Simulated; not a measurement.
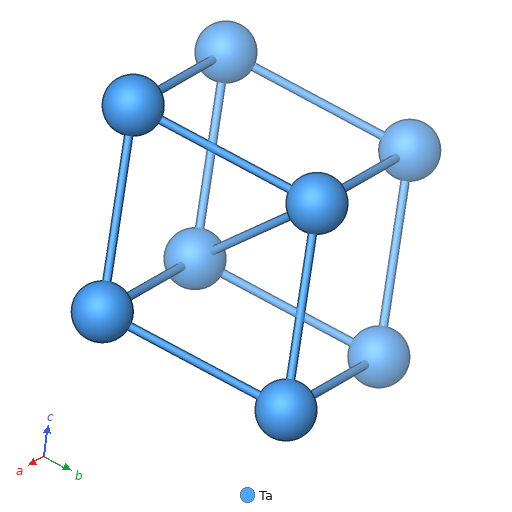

System: Ta, space group Im-3m (No. 229). The picture shows the cell.

The given structure:
```yaml
crystal:
  lattice:
    - [-1.65128, 1.65128, 1.65128]
    - [1.65128, -1.65128, 1.65128]
    - [1.65128, 1.65128, -1.65128]
  atoms:
    - { symbol: Ta, position: [0.00000, 0.00000, 0.00000] }
```

Method: deformation of a crystal at fixed volume, lengths along the axis scaled against those across it, fractional coordinates fixed, by plane-wave density functional theory with PAW datasets, free energies less that of the undisturbed cell, pressure positive in compression; scalar-relativistic. Level: PBEsol, no spin polarisation.

- wave cutoff: 420 eV
- k mesh: 22×22×22
- occupations: Gaussian
- smearing width: 0.15 eV
- k shift: (0, 0, 0) (mesh steps)
- start: as given
- path: tetragonal
- axis direction: (0, 0, 1) (Cartesian unit vector)

Predict the energy change and pressure against relative axial ratio. The relative axial ratio takes the values 0.650, 0.707, 0.780, 0.850, 0.920, 0.960, 1.000, 1.050, 1.100, 1.200, 1.300, 1.414, 1.500.

The energy change is 578 meV/atom at relative axial ratio 0.650 and 244 meV/atom at 1.500; the lowest computed point is at relative axial ratio 1.000 (0 meV/atom); the curve passes over a maximum at 1.414 (264 meV/atom) and turns down again towards the edge of the range. The pressure goes from 9.7 GPa at relative axial ratio 0.650 to 1.6 GPa at 1.500, not monotonically, with a low of −3.8 GPa at 1.000, and changes sign near 0.81 and 1.25.

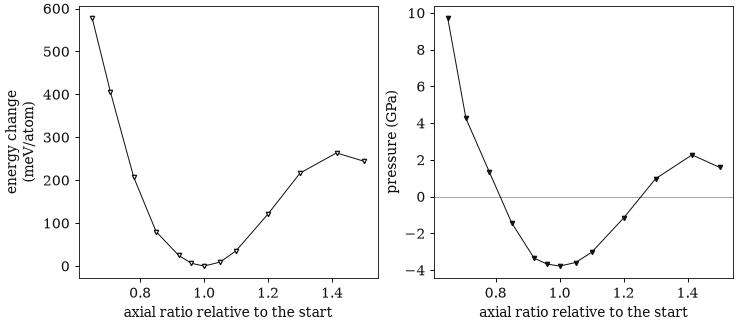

Note: reference crystal is not relaxed.

Timing: 13 of the runs behind this (PBEsol single point) took 3.2 to 13 s of wall time each (median 8.4 s), on one thread of Arm Neoverse V2. Launch command: `dft run input.yaml --threads 1 --pin off --max-ram 2560MiB --backend cpu --events-out ev --progress --plain --runs-dir out`. The hosts were shared, so the times are rough. The program was a development build.
